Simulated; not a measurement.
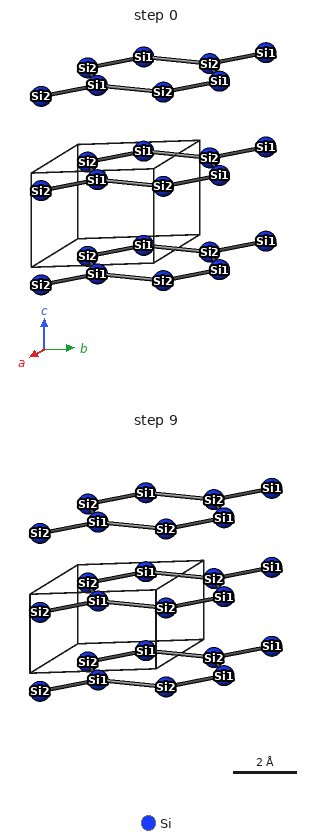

The structure of crystalline Si (a generated structure, set up in P6/mmm) before (top) and after (bottom) a relaxation, at one scale.

A ball-and-stick model of the cell of the calculation, repeated 2 × 2 × 2 with one cell outlined, seen slightly off an axis.

Case: C → Si on all its sites, cell and atoms relaxed.

All numbers below come from DFT PBE+D3(BJ), scalar-relativistic, plane waves, PAW.

Input
```yaml
crystal:
  lattice:
    - [3.9591553706, 0.0, 0.0]
    - [-1.9795776853, 3.4287291285, 0.0]
    - [0.0, 0.0, 3.1232425778]
  atoms:
    - { symbol: Si, position: [0.3333333333, 0.6666666667, 0.0] }
    - { symbol: Si, position: [0.6666666667, 0.3333333333, 0.0] }
basis:
  ecutwfc: 420
kpoints:
  mp_grid: { grid: [12, 12, 14] }
hamiltonian:
  xc: pbe
  dispersion: d3bj
scf:
  occupations: { method: gaussian, width: 0.1 }
output:
  forces: true
  stress: true
  eigenvalues: true
relax:
  adjacent_minimum: "off"
  f_tol: 0.01
  max_steps: 60
  cell: { stress_tol: 0.1 }
```

Run as
```bash
dft run input.yaml --threads 1 --pin off --max-ram 2560MiB --backend cpu --events-out ev --progress --plain --runs-dir out
```

Question: What changed between the two?

Answer: After 7 accepted moves (9 points after the start) the energy has fallen by 82.8 meV per atom. All forces vanish by symmetry, so only the cell relaxes. The pressure goes from 0.27 to 0.01 GPa. The line search rejected the trial step at point 4 of the run, counted from 0. The SCF was repeated once at an unchanged geometry on a basis and grid sized afresh for the cell, which shifted the energy by less than 0.05 meV per atom at most. No atom moves by more than 0.005 Å relative to the cell. The drawn cell changes as follows: a = b 3.959 → 4.084 Å (+3.2 %), c 3.123 → 2.617 Å (−16.2 %); the volume changes by −10.8 %. Near-neighbour distances that change, for instance: Si1–Si1 3.123 → 2.617 Å, Si1–Si2 2.286 → 2.358 Å. The space group stays P6/mmm (No. 191).

Time and hardware: the PBE+D3(BJ) cell relaxation behind this (2 atoms in its input) needed 32 s of wall time on one thread of Arm Neoverse V2, with a peak memory of 0.34 GiB. The host was shared, so the time is rough. The program was a development build.
